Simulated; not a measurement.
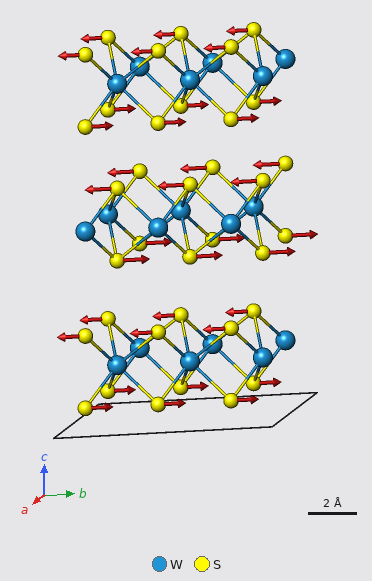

One vibrational mode of solid WS$_{2}$ at the zone centre. The red arrows are the displacements of the atoms (eigenvector over the root of the mass), of arbitrary overall length and sign. Style: ball-and-stick. Shown: the 2 × 3 repeat of the cell, outlined in the plane, without the vacuum, slightly off an axis.

All numbers below come from DFT LDA, scalar-relativistic, plane waves, PAW. Set-up: plane-wave cutoff 420 eV; k-point mesh 12 × 12 × 1; occupations fixed; no spin polarisation.

Frequencies are those without the non-analytic (LO–TO) term.

What mode is this, and where does it lie in the spectrum?

This is the E″ mode (doubly degenerate; one member of the set is drawn) at 8.99 THz, optical level 7 of 14, counted from below (close levels taken together), Raman-active by symmetry. The W atoms stay at rest; all motion is along b of the drawn cell; atoms of one kind move against one another, with no net shift of their sublattice.

Limits of the set-up: without a dispersion correction the spacing of layers or molecules that only dispersion holds together is unreliable.

The LDA phonon run behind this needed 3.3 min of wall time on 4 threads of virtual AMD Turin (Zen 5), with a peak memory of 2.4 GiB. The command was `dft run input.yaml --threads 4 --pin off --max-ram 12288MiB --backend cpu --events-out ev --progress --plain --runs-dir out`. The host was shared, so the time is rough. The program was a development build.
